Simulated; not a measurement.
# IrAs$_{3}$: geometry relaxation (part 1 of 2)

The run: geometry relaxation of IrAs$_{3}$ (Im-3, 16 atoms in the cell). Method and program: DFT PBEsol, scalar-relativistic, plane waves, PAW, no spin polarisation.

The structure derives from an entry of the Crystallography Open Database. Figures and captions count atoms from 1; the log counts them from 0 in places.

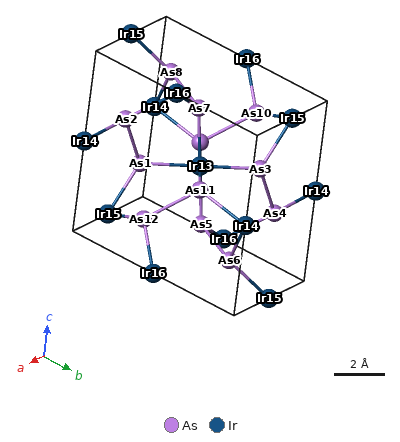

*The input geometry (ball-and-stick view of the cell of the calculation, seen slightly off an axis; atoms are numbered from 1 in the order of the input). An atom can appear more than once, as a periodic image.*

Near neighbours in the periodic cell (some may lie outside the picture): As has 2 As at 2.46 to 2.58 Å and 2 Ir at 2.44 Å; Ir has 6 As at 2.44 Å.

## Summary

- outcome: converged
- space group (tolerance 0.01 Å): Im-3 (204)
- electrons treated: 248
- free energy: −104959.3143 eV
- Fermi energy: 14.058 eV
- gap on the k-point mesh: 0.16 eV
- pressure: 0.00 GPa
- final volume: 305.33 Å³
- largest force (length of the vector) at the end: 0.002 eV/Å
- final cell: a = 7.347 Å, b = 7.347 Å, c = 7.347 Å, α = 109.47°, β = 109.47°, γ = 109.47°
- hardware: 4 threads of Intel Xeon @ 2.50GHz (Skylake/Cascade Lake), 189 GiB of memory available, shared host
- wall time: 1.7 min (CPU time 6.4 min)
- peak memory: 1.6 GiB

Spin–orbit coupling is left out, which matters for Ir.

## Input file
```yaml
crystal:
  lattice:
    - [-4.23365, 4.23365, 4.23365]
    - [4.23365, -4.23365, 4.23365]
    - [4.23365, 4.23365, -4.23365]
  atoms:
    - { symbol: As, position: [0.4931, 0.1454, 0.3477] }
    - { symbol: As, position: [0.7977, 0.1454, 0.6523] }
    - { symbol: As, position: [0.5069, 0.8546, 0.6523] }
    - { symbol: As, position: [0.2023, 0.8546, 0.3477] }
    - { symbol: As, position: [0.3477, 0.4931, 0.1454] }
    - { symbol: As, position: [0.6523, 0.7977, 0.1454] }
    - { symbol: As, position: [0.6523, 0.5069, 0.8546] }
    - { symbol: As, position: [0.3477, 0.2023, 0.8546] }
    - { symbol: As, position: [0.1454, 0.3477, 0.4931] }
    - { symbol: As, position: [0.1454, 0.6523, 0.7977] }
    - { symbol: As, position: [0.8546, 0.6523, 0.5069] }
    - { symbol: As, position: [0.8546, 0.3477, 0.2023] }
    - { symbol: Ir, position: [0.5, 0.5, 0.5] }
    - { symbol: Ir, position: [0.0, 0.0, 0.5] }
    - { symbol: Ir, position: [0.5, 0.0, 0.0] }
    - { symbol: Ir, position: [0.0, 0.5, 0.0] }
basis:
  ecutwfc: 420
kpoints:
  mp_grid: { grid: [6, 6, 6] }
hamiltonian:
  xc: pbesol
scf:
  occupations: { method: gaussian, width: 0.01 }
output:
  forces: true
  stress: true
  eigenvalues: true
  write_density: true
  write_potential: true
  elf: true
  volumetric_format: npy
relax:
  adjacent_minimum: "off"
  f_tol: 0.005
  max_steps: 80
  cell: { stress_tol: 0.05 }
```

Command:
```bash
dft run input.yaml --threads 4 --pin off --max-ram 10240MiB --backend cpu --events-out ev --progress --plain --runs-dir out
```

## What the program printed
```
Engine: dft, x86_64-unknown-linux-gnu
Pseudopotentials: kind: paw
Pseudopotential: As, paw, valence charge 15, recommended cutoff 420 eV (normal), As.paw
Pseudopotential: Ir, paw, valence charge 17, recommended cutoff 420 eV (normal), Ir.paw
Functional definition: PBEsol
  exchange = pbesol_x
  correlation = pbesol_c
Crystal: 16 atoms, lattice volume = 303.532 Å³
Basis set: ecut = 420 eV, 5979 PW (Γ), exchange–correlation on 100×100×100 points (8 copies of the dense FFT grid, shifted against one another)
Bands: 149, of which v1, the nominal top of the filled ones, is band 124 counted from 1 (123 counted from 0)
Symmetry: 24 space group operations
Space group: Im-3 (ITA 204), of the structure as read, at distance tolerance 6.7e-5 Å
k-points: 18 of 216
Non-local potential: As, projectors of the file, l = 0: 2, l = 1: 2, l = 2: 3, l = 3: 1
Non-local potential: Ir, projectors of the file, l = 0: 3, l = 1: 2, l = 2: 2, l = 3: 1
PAW form: soft (Blöchl's): semilocal exchange-correlation on the pseudo side does not see the compensation charge
PAW frozen core: As, regenerated for the run's functional, and the local potential with it (the file was generated under x = pbe(κ = 0.804, μ = 0.2195149727645171), c = pbe(β = 0.06672455060314922))
PAW frozen core: Ir, regenerated for the run's functional, and the local potential with it (the file was generated under x = pbe(κ = 0.804, μ = 0.2195149727645171), c = pbe(β = 0.06672455060314922))
PAW one-centre angular grid: As, 590 points (default); XC on 64 Gauss nodes
PAW one-centre angular grid: Ir, 590 points (default); XC on 64 Gauss nodes
Initial density: superposition of atomic densities (neutral atoms: chi_scale 0, normalization atom), corrected by the library's trained network
Initial wavefunctions: pseudopotential atomic-orbital guess
Functional: x = pbesol(κ = 0.804, μ = 0.12345679012345678), c = pbesol(β = 0.046)
SCF iter   1: F=—  HF=-104959.309895 eV  |F-HF|=—  |Δ(HF+E_count)|=         —  Δρ=3.01e-3  dr2=2.62e-2  ethr=1.77e-3  ⟨swp⟩=6.1  Hψ=9223  notcnv=0  defer=25
preconditioner: auto → Resta (q_TF=auto, 2.638 Å⁻¹)  ε∞=6.1  [insulator: Δε(μ)=0.227 eV  Ē_g=9.257 eV  σ=0.010 eV  W_gap=1.00  n_scr=86 (ndim 8)  ℏωp=20.9 eV  f_vac=0.055  D(μ)=0.00/eV (n_scr^D=0)  ε∞_Penn≈6.1]
SCF iter   2: F=—  HF=-104959.306490 eV  |F-HF|=—  |Δ(HF+E_count)|=   3.41e-3  Δρ=1.46e-3  dr2=4.68e-3  ethr=1.06e-5  ⟨swp⟩=2.3  Hψ=5123  notcnv=0  defer=335
SCF iter   3: F=—  HF=-104959.306663 eV  |F-HF|=—  |Δ(HF+E_count)|=   1.73e-4  Δρ=7.62e-4  dr2=1.55e-3  ethr=1.89e-6  ⟨swp⟩=2.1  Hψ=3004  notcnv=0  defer=335
SCF iter   4: F=—  HF=-104959.306843 eV  |F-HF|=—  |Δ(HF+E_count)|=   1.80e-4  Δρ=2.29e-4  dr2=2.56e-4  ethr=6.23e-7  ⟨swp⟩=2.0  Hψ=3307  notcnv=0  defer=335
SCF iter   5: F=—  HF=-104959.306771 eV  |F-HF|=—  |Δ(HF+E_count)|=   7.19e-5  Δρ=9.20e-5  dr2=2.34e-5  ethr=1.03e-7  ⟨swp⟩=2.0  Hψ=4291  notcnv=0  defer=335
SCF iter   6: F=—  HF=-104959.306670 eV  |F-HF|=—  |Δ(HF+E_count)|=   1.01e-4  Δρ=1.65e-5  dr2=2.19e-6  ethr=9.45e-9  ⟨swp⟩=2.0  Hψ=3210  notcnv=0  defer=335
SCF iter   7: F=—  HF=-104959.306674 eV  |F-HF|=—  |Δ(HF+E_count)|=   3.90e-6  Δρ=6.61e-6  dr2=4.24e-7  ethr=8.83e-10  ⟨swp⟩=2.1  Hψ=3210  notcnv=0  defer=335
SCF iter   8: F=-104959.306675 eV  HF=-104959.306675 eV  |F-HF|=1.04e-7  |Δ(HF+E_count)|=   1.35e-6  Δρ=2.32e-6  dr2=3.72e-8  ethr=4.03e-11  ⟨swp⟩=13.9  Hψ=19164  notcnv=0
SCF 1 converged in 8 iterations: F = -104959.306675 eV  dr2 = 3.72e-8
  greatest PAW one-centre occupation: 1.000 electrons in one spin orbital (limit 2), on the Ir atom at site 15 (counted from 0), in its partial waves of l = 0
relax step   1: F+E_penalty+E_count = -104959.30667524 eV  Δ(F+E_penalty+E_count) = +0.000e0 eV  max|allowed force component| = 8.455e-2 eV/Å  Δτ_max = 0.0000 Å  P = +0.844 GPa  Ω = 303.532 Å³  (8 SCF iters, dr2 threshold 1.00e-7 eV, accepted)
Crystal: 16 atoms, lattice volume = 306.019 Å³
Initial density: handed on by an earlier stage of this run
Initial wavefunctions: those handed on with the density
iter 1 solved again at ethr=3.79e-7 eV; its pass at ethr=3.10e-3 eV (dr2=9.39e-4 eV) is discarded
SCF iter   1: F=—  HF=-104959.313140 eV  |F-HF|=—  |Δ(HF+E_count)|=         —  Δρ=5.55e-4  dr2=8.38e-4  ethr=3.79e-7  ⟨swp⟩=3.0  Hψ=11166  notcnv=0
preconditioner: auto → Resta (q_TF=auto, 2.634 Å⁻¹)  ε∞=6.1  [insulator: Δε(μ)=0.152 eV  Ē_g=9.199 eV  σ=0.010 eV  W_gap=1.00  n_scr=86 (ndim 8)  ℏωp=20.8 eV  f_vac=0.056  D(μ)=0.00/eV (n_scr^D=0)  ε∞_Penn≈6.1]
SCF iter   2: F=—  HF=-104959.313067 eV  |F-HF|=—  |Δ(HF+E_count)|=   7.31e-5  Δρ=3.37e-4  dr2=3.63e-4  ethr=3.38e-7  ⟨swp⟩=1.0  Hψ=2682  notcnv=0
SCF iter   3: F=—  HF=-104959.313030 eV  |F-HF|=—  |Δ(HF+E_count)|=   3.69e-5  Δρ=6.06e-5  dr2=2.96e-5  ethr=1.46e-7  ⟨swp⟩=2.7  Hψ=3943  notcnv=0
SCF iter   4: F=—  HF=-104959.313027 eV  |F-HF|=—  |Δ(HF+E_count)|=   2.90e-6  Δρ=4.09e-5  dr2=1.10e-5  ethr=1.19e-8  ⟨swp⟩=2.0  Hψ=4626  notcnv=0
SCF iter   5: F=—  HF=-104959.313039 eV  |F-HF|=—  |Δ(HF+E_count)|=   1.21e-5  Δρ=2.70e-5  dr2=4.70e-6  ethr=4.45e-9  ⟨swp⟩=2.0  Hψ=3533  notcnv=0
SCF iter   6: F=-104959.313043 eV  HF=-104959.313041 eV  |F-HF|=1.78e-6  |Δ(HF+E_count)|=   2.29e-6  Δρ=1.16e-5  dr2=7.80e-7  ethr=6.45e-10  ⟨swp⟩=7.4  Hψ=18258  notcnv=0
SCF 2 converged in 6 iterations: F = -104959.313043 eV  dr2 = 7.80e-7
relax step   2: F+E_penalty+E_count = -104959.31304319 eV  Δ(F+E_penalty+E_count) = -6.368e-3 eV  max|allowed force component| = 1.311e-2 eV/Å  Δτ_max = 0.0055 Å  P = -0.334 GPa  Ω = 306.019 Å³  energy of the carried Pulay correction = -5.137e-4 eV  (6 SCF iters, dr2 threshold 1.60e-6 eV, accepted)
Crystal: 16 atoms, lattice volume = 305.327 Å³
iter 1 solved again at ethr=2.04e-8 eV; its pass at ethr=3.10e-3 eV (dr2=5.07e-5 eV) is discarded
SCF iter   1: F=—  HF=-104959.313983 eV  |F-HF|=—  |Δ(HF+E_count)|=         —  Δρ=1.18e-4  dr2=4.68e-5  ethr=2.04e-8  ⟨swp⟩=3.0  Hψ=10617  notcnv=0
preconditioner: auto → Resta (q_TF=auto, 2.635 Å⁻¹)  ε∞=6.1  [insulator: Δε(μ)=0.164 eV  Ē_g=9.218 eV  σ=0.010 eV  W_gap=1.00  n_scr=86 (ndim 8)  ℏωp=20.8 eV  f_vac=0.055  D(μ)=0.00/eV (n_scr^D=0)  ε∞_Penn≈6.1]
SCF iter   2: F=—  HF=-104959.313981 eV  |F-HF|=—  |Δ(HF+E_count)|=   1.88e-6  Δρ=7.38e-5  dr2=1.77e-5  ethr=1.89e-8  ⟨swp⟩=1.0  Hψ=2682  notcnv=0
SCF iter   3: F=—  HF=-104959.313979 eV  |F-HF|=—  |Δ(HF+E_count)|=   1.97e-6  Δρ=2.12e-5  dr2=3.12e-6  ethr=7.14e-9  ⟨swp⟩=2.1  Hψ=3388  notcnv=0
SCF iter   4: F=—  HF=-104959.313978 eV  |F-HF|=—  |Δ(HF+E_count)|=   5.85e-7  Δρ=8.18e-6  dr2=3.44e-7  ethr=1.26e-9  ⟨swp⟩=3.0  Hψ=4626  notcnv=0
SCF iter   5: F=-104959.313978 eV  HF=-104959.313978 eV  |F-HF|=6.64e-8  |Δ(HF+E_count)|=   1.77e-7  Δρ=5.14e-6  dr2=1.84e-7  ethr=1.13e-10  ⟨swp⟩=8.3  Hψ=15881  notcnv=0
SCF 3 converged in 5 iterations: F = -104959.313978 eV  dr2 = 1.84e-7
relax step   3: F+E_penalty+E_count = -104959.31397818 eV  Δ(F+E_penalty+E_count) = -9.350e-4 eV  max|allowed force component| = 2.128e-3 eV/Å  Δτ_max = 0.0006 Å  P = +0.003 GPa  Ω = 305.327 Å³  energy of the carried Pulay correction = -3.712e-4 eV  (5 SCF iters, dr2 threshold 2.79e-7 eV, accepted)
Initial wavefunctions: pseudopotential atomic-orbital guess (no wavefunctions were taken with the density)
iter 1 solved again at ethr=4.85e-8 eV; its pass at ethr=3.10e-3 eV (dr2=1.20e-4 eV) is discarded
SCF iter   1: F=—  HF=-104959.314451 eV  |F-HF|=—  |Δ(HF+E_count)|=         —  Δρ=1.03e-5  dr2=1.87e-7  ethr=4.85e-8  ⟨swp⟩=4.0  Hψ=17674  notcnv=0
preconditioner: auto → Resta (q_TF=auto, 2.635 Å⁻¹)  ε∞=6.1  [insulator: Δε(μ)=0.164 eV  Ē_g=9.217 eV  σ=0.010 eV  W_gap=1.00  n_scr=86 (ndim 8)  ℏωp=20.8 eV  f_vac=0.055  D(μ)=0.00/eV (n_scr^D=0)  ε∞_Penn≈6.1]
SCF iter   2: F=—  HF=-104959.314333 eV  |F-HF|=—  |Δ(HF+E_count)|=   1.18e-4  Δρ=5.57e-6  dr2=6.97e-8  ethr=7.55e-11  ⟨swp⟩=2.7  Hψ=4921  notcnv=0
SCF iter   3: F=—  HF=-104959.314333 eV  |F-HF|=—  |Δ(HF+E_count)|=   2.10e-7  Δρ=3.10e-6  dr2=3.46e-8  ethr=2.81e-11  ⟨swp⟩=2.0  Hψ=3065  notcnv=0
SCF iter   4: F=—  HF=-104959.314333 eV  |F-HF|=—  |Δ(HF+E_count)|=   9.42e-8  Δρ=1.22e-6  dr2=1.20e-8  ethr=1.40e-11  ⟨swp⟩=2.0  Hψ=3505  notcnv=0
SCF iter   5: F=—  HF=-104959.314333 eV  |F-HF|=—  |Δ(HF+E_count)|=   1.36e-8  Δρ=6.07e-7  dr2=1.99e-9  ethr=4.82e-12  ⟨swp⟩=2.1  Hψ=3636  notcnv=0
SCF iter   6: F=-104959.314333 eV  HF=-104959.314333 eV  |F-HF|=2.47e-10  |Δ(HF+E_count)|=   8.27e-9  Δρ=9.03e-8  dr2=3.44e-11  ethr=1.00e-12  ⟨swp⟩=4.9  Hψ=13558  notcnv=0
SCF 4 converged in 6 iterations: F = -104959.314333 eV  dr2 = 3.44e-11
relax step   4: F+E_penalty+E_count = -104959.31433306 eV  Δ(F+E_penalty+E_count) = -3.549e-4 eV  max|allowed force component| = 2.143e-3 eV/Å  Δτ_max = 0.0000 Å  P = +0.002 GPa  Ω = 305.327 Å³  stress off target by 2.47e-3 GPa  SCF on the basis re-selected at this cell (its energy is not comparable with the rows above)  (6 SCF iters)
```

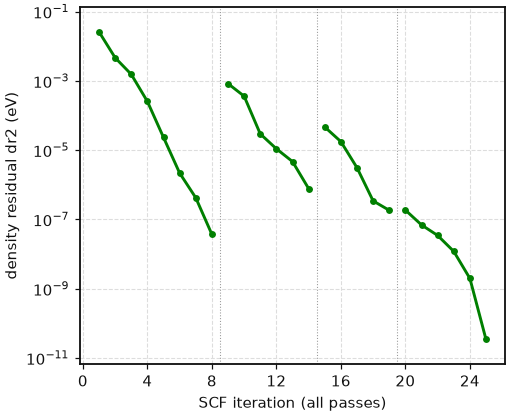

*Convergence of the self-consistent field: density residual dr2 against the SCF iteration. The dotted lines part the SCF passes of the relaxation: geometry steps, rejected trials and re-solves on a re-selected basis.*

The passes take 8, 6, 5 and 6 iterations.

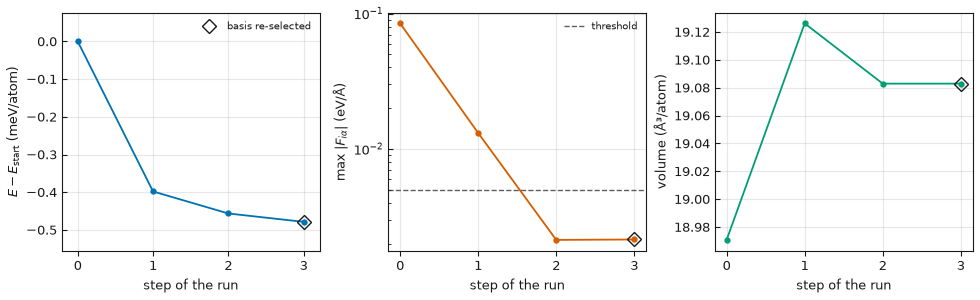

*Progress of the relaxation, step by step (the first geometry is step 0 here and step 1 in the log).*

After 2 geometry steps the energy has fallen by 0.5 meV per atom. Largest force component: 0.085 eV/Å at the start, 0.0021 eV/Å at the end. Pressure: 0.84 GPa at the start and 0.00 GPa at the end. The largest moves relative to the cell, 0.006 Å, are those of 12 atoms (As1, As2, As3, As4 and others). Ir stays in place. Cell: a = b = c 7.333 → 7.347 Å (+0.2 %). Volume +0.6 %. Among the contacts that change: As10–As11 2.462 → 2.477 Å. The space group stays Im-3 (No. 204). A last SCF at the same geometry on a re-selected plane-wave basis shifts the energy by next to nothing (0.0 meV per atom). (Atoms are counted from 1 in the order of the input.)

```
basis re-selected at this cell: Δ(F+E_penalty+E_count) = -3.549e-4 eV, ΔP = -0.000 GPa vs the last step (what re-selecting the basis moved, of the pressure what is left beyond the Pulay correction that the steps carried, after the strain that the cell walked since its last selection, with what the two solves' SCF thresholds leave and, on support functions, any second-order correction that the steps lacked; it is no measure of the basis error at this ecutwfc). This SCF's stress stands 2.47e-3 GPa from its target on what of the cell is left free (relax.cell.stress_tol is 5.00e-2 GPa) and its largest allowed force component is 2.14e-3 eV/Å (relax.f_tol is 5.00e-3 eV/Å): within both
SCF converged after 6 iterations
Free energy (F): -104959.314333 eV
Harris-Foulkes:  -104959.314333 eV  (|F-HF|=2.47e-10)
Internal energy: -104959.314333 eV  (E = F + TS)
E sigma→0 (E₀):  -104959.314333 eV
Fermi energy:    14.058279 eV
--- Per-component energies (eV) ---
  E_band       = -3432.423015
  E_kinetic    = 3742.482759
  E_local      = -27156.476103  (includes V_loc(G=0)·N_el)
  E_nonlocal   = -7706.136302
  E_hartree    = 14015.036341
  E_xc         = -2015.778956
  E_vxc        = -2157.636744  (∫ρ·V_xc dr)
  E_paw        = -57882.953818  (= ΣΔE_a)
  E_vpaw       = 1815.270288  (= ΣTr[D̂ρ^β])
  E_aug_tail   = 0.000302  (compensation charges beyond the density's cutoff)
  E_ewald      = -27968.146840
  E_core_change = 12.658283  (= ΣΔE_core)
  E_smearing   = -0.000000  (= −TS)
  E_closure    = -0.000000  (closes the sum)
  Σ components = -104959.314333   (vs F -104959.314333, Δ=0.00e0)
--- Forces (eV/Å), atoms counted from 1 ---
  atom   1  As    -0.00000000    -0.00214332    -0.00024494
  atom   2  As     0.00000000     0.00214332    -0.00024494
  atom   3  As     0.00000000     0.00214332     0.00024494
  atom   4  As    -0.00000000    -0.00214332     0.00024494
  atom   5  As    -0.00024494    -0.00000000    -0.00214332
  atom   6  As    -0.00024494    -0.00000000     0.00214332
  atom   7  As     0.00024494    -0.00000000     0.00214332
  atom   8  As     0.00024494    -0.00000000    -0.00214332
  atom   9  As    -0.00214332    -0.00024494    -0.00000000
  atom  10  As     0.00214332    -0.00024494    -0.00000000
  atom  11  As     0.00214332     0.00024494     0.00000000
  atom  12  As    -0.00214332     0.00024494     0.00000000
  atom  13  Ir     0.00000000    -0.00000000    -0.00000000
  atom  14  Ir     0.00000000    -0.00000000     0.00000000
  atom  15  Ir     0.00000000    -0.00000000     0.00000000
  atom  16  Ir     0.00000000    -0.00000000    -0.00000000
  max |Σ_I F_I| component: 2.46e-18 eV/Å
--- Stress (GPa, compression-positive) ---
        0.002470      -0.000000       0.000000
       -0.000000       0.002470       0.000000
        0.000000      -0.000000       0.002470
  P = ⅓ Tr σ = 0.0025 GPa (0.025 kbar)
--- Band table (eV; the first three rows and the last of 18) ---
  k-point 0: bands = ["-78.8962", "-78.8961", "-78.8961", "-78.8961", "-35.8519", "-35.8519", "-35.8519", "-35.8506", "-35.8506", "-35.8506", "-35.8491", "-35.8491", "-35.6924", "-35.6924", "-35.6924", "-35.6907", "-22.6247", "-22.6247", "-22.6211", "-22.5870", "-22.5870", "-22.5870", "-22.5866", "-22.5866", "-22.5834", "-22.5586", "-22.5586", "-22.5586", "-22.5561", "-22.5561", "-22.5561", "-22.5434", "-22.5434", "-22.5434", "-22.5264", "-22.5264", "-22.5264", "-22.5196", "-22.5196", "-22.5196", "-22.5179", "-22.5179", "-22.5179", "-22.5045", "-22.5045", "-22.5045", "-22.5027", "-22.5027", "-22.4999", "-22.4999", "-22.4999", "-22.4996", "-22.4852", "-22.4852", "-22.4846", "-22.4846", "-22.4846", "-22.4840", "-22.4840", "-22.4840", "-22.4832", "-22.4791", "-22.4791", "-22.4791", "-22.4709", "-22.4677", "-22.4677", "-22.4597", "-22.4597", "-22.4597", "-22.4551", "-22.4551", "-22.4551", "-22.4511", "-22.4511", "-22.4511", "-1.2867", "0.4906", "0.4906", "2.0864", "2.0864", "2.0864", "2.4318", "2.4318", "2.4318", "3.0395", "3.0395", "3.0395", "6.8616", "6.8616", "7.1769", "7.5375", "7.5375", "7.5375", "8.2731", "8.2731", "8.2731", "8.3684", "9.2332", "9.2332", "9.2332", "9.5520", "9.5520", "10.1810", "10.1810", "10.1810", "10.5119", "10.5119", "10.5119", "10.8214", "10.8214", "10.8214", "10.9245", "10.9245", "10.9245", "11.3608", "11.3608", "11.3608", "12.1309", "12.1309", "12.4278", "12.4278", "12.5781", "13.9767", "14.1405", "14.1405", "14.1405", "14.6908", "14.6908", "14.6908", "14.7272", "14.7272", "16.6371", "16.6371", "16.6371", "17.1503", "17.1503", "17.1503", "18.1474", "18.5922", "18.5922", "18.5922", "19.0482", "19.0482", "19.0482", "19.4674", "19.4674", "19.4674", "20.5692"]
```
